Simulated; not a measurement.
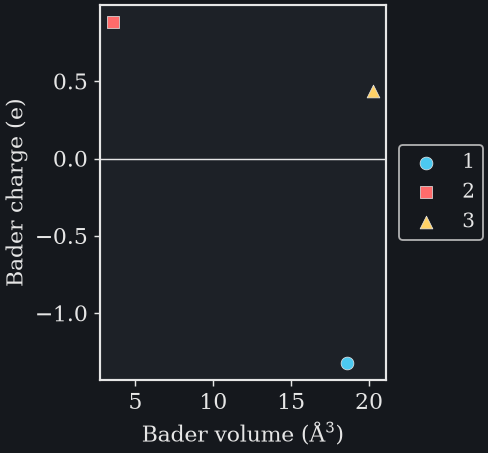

Bader charges of the atoms (positive: electrons lost), against the volumes of their basins.

The material is LiNiN, space group P-6m2, 3 atoms in the cell.

Method: DFT with PBE0, PAW plane waves, spin-polarised, 6×6×5 k mesh, 420 eV cutoff.

Question: Which number is which element?

Answer: 1 is N; 2 is Li; 3 is Ni. The Bader charges are Li +0.88 e, Ni +0.44 e and N −1.32 e.

This magnetic state lies 111 meV an atom above the lowest one found. The cell is at −9 GPa in this functional.

Run time: the run behind this (3 atoms in its input) took 3.3 min on 2 threads (processor not recorded). The program was a development build.
